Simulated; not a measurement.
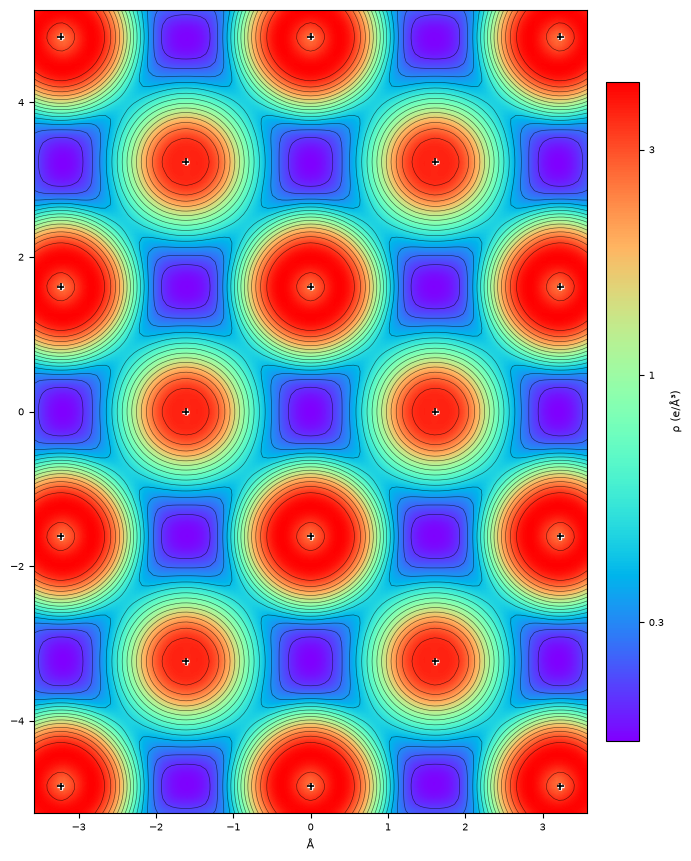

The valence electron density on a plane through atoms (crosses mark nuclei in the plane).

Theory: DFT, PBE, PAW with the program's default frozen-core files, scalar-relativistic.

Candidates:
A. ZrN, a = 3.23 Å, b = 3.23 Å, c = 4.43 Å, α = 90.00°, β = 90.00°, γ = 90.00°. Space group I4/mmm; changed on purpose from its base cell (zz strain of -3 %, PAW files); computed pressure about 14 GPa in this cell; computed without spin polarisation.
B. Ta, a = 3.00 Å, b = 3.00 Å, c = 7.24 Å, α = 90.00°, β = 90.00°, γ = 120.00°. Space group R-3m; changed on purpose from its base cell (equal xy, yz and zx shear strains of -1 %, PAW files); computed without spin polarisation.
C. NbN, a = 2.97 Å, b = 2.97 Å, c = 5.54 Å, α = 90.00°, β = 90.00°, γ = 120.00°. Space group P6₃/mmc; computed pressure about 5 GPa in this cell.

> Which system is this?

Candidate A: ZrN on the (001) plane of the conventional cell, which holds Zr and N. Zr–N (2.28 Å): ρ at the midpoint is about 0.46 e/Å³. Zr–Zr (3.23 Å): the density is about 0.17 e/Å³ at the midpoint.

Run times: 3 timed runs behind this took 3.3 to 29 s of wall time each, on one thread of Arm Neoverse V1. Launch command of the longest: `dft run input.yaml --threads 1 --pin off --max-ram 4096MiB --backend cpu --events-out ev --progress --plain --runs-dir out`. The hosts were shared with other jobs. The program was a development build.
